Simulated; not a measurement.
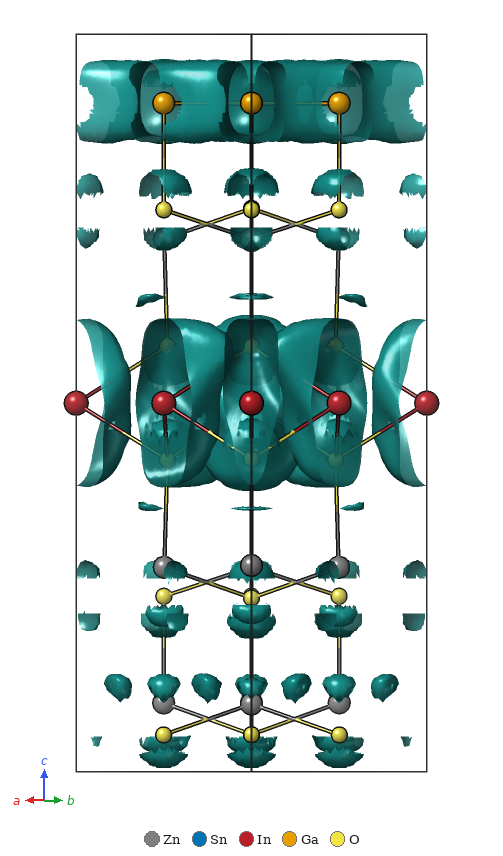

*Sn on an indium site in Zn3InGaO6 (44-site supercell, charge +1 at the neutral defect's positions). Change of density from the neutral defect, for each electron removed, positive where density is lost: teal surfaces at +0.003, none at −0.003 1/Å³, in the supercell (defect at the centre) seen along [110] (the regions close to the nuclei are left out). Cores are masked to 0.8 Å (Zn), 0.9 Å (Sn), 0.9 Å (In), 0.8 Å (Ga) and 0.6 Å (O).*

Host space group R3m; k mesh 2×2×1, Gaussian smearing of 0.05 eV; spin-polarised; the charge is compensated by a uniform background, with no correction for the cell's size. The host cell comes from a database of computed structures, not from a measurement. Periodic copies of the defect are only 6.7 Å apart, so its states may overlap. The defect started at one place with small seeded moments; other sites and spin states weren't tried.

Level of theory: DFT PBE, scalar-relativistic, plane waves, PAW.

In a PAW calculation such maps are meaningful between the atoms, not at the nuclei.

Question: Does the defect hold the charge?

Answer: The map is the change of the whole density, so it holds the host's screening as well as the carrier: under 10 % of it stands above the even share that like atoms far from the site hold, and about 20 % lies on the seven atoms within 2.2 Å of the site, out of 44.
Shares are sums over atomic cells sized by the Bader volumes.
Neither charge state keeps a moment in this calculation; in the one with an odd electron count both spins share partly filled bands, which isn't shown to be the ground state.
The neutral cell has no gap at its Fermi level: its highest electrons sit in a partly filled band, so moments needn't be whole; PBE's narrow gaps, its spreading of carriers and the small cell can add to this.

Time and hardware: 4 timed runs behind this (inputs of 44 atoms) took 11 s to 3.5 min of wall time each, on 4 threads of AMD EPYC 7R43 (Zen 3). Launch command: `dft run input.yaml --threads 4 --pin off --max-ram 10240MiB --backend cpu --events-out ev --progress --plain --runs-dir out`. The machines were shared with other jobs. The program was a development build.
